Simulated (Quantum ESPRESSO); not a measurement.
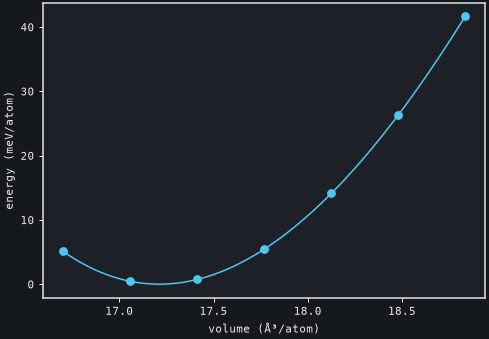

The picture above shows the energy against volume.

Computed with Quantum ESPRESSO 7.5: plane-wave DFT, no spin polarisation; energies at scaled volumes of the given cell, shape and fractions fixed, counted from the fit's minimum, third-order Birch-Murnaghan fit. Level: LDA.

For which of these solids was it computed?
A. SnO, P4/nmm (No. 129)
B. PbI₂, P-3m1 (No. 164)
C. MoS₂, P6_3/mmc (No. 194)

Answer. A, SnO: energy from 0.44 meV/atom to 41.66 meV/atom, V0 17.21 Å³/atom, B0 102 GPa. The others give: PbI₂, energy from 0.02 meV/atom to 33.57 meV/atom, V0 40.2 Å³/atom, B0 31 GPa; MoS₂, energy from 0.12 meV/atom to 75.18 meV/atom, V0 17.21 Å³/atom, B0 165 GPa.

For MoS₂, limits of the calculation: the atomic fractions, and in a volume scan the shape, are frozen while scaling, which makes layered, chain and framework solids too stiff.

For PbI₂, limits of the calculation: spin-orbit coupling left out, heavy elements; the atomic fractions, and in a volume scan the shape, are frozen while scaling, which makes layered, chain and framework solids too stiff.

For SnO, limits of the calculation: the atomic fractions, and in a volume scan the shape, are frozen while scaling, which makes layered, chain and framework solids too stiff.

Cost: 3 timed runs behind this (LDA equation of state; inputs of 3 to 6 atoms) took 3.2 to 5.5 min of wall time each, on 2 MPI ranks of various Arm Neoverse and Intel Xeon processors. Launch command: `OMP_NUM_THREADS=1 mpirun -n 2 pw.x -nk 2 -in pw.in > pw.out`. The hosts were shared, so the times are rough.
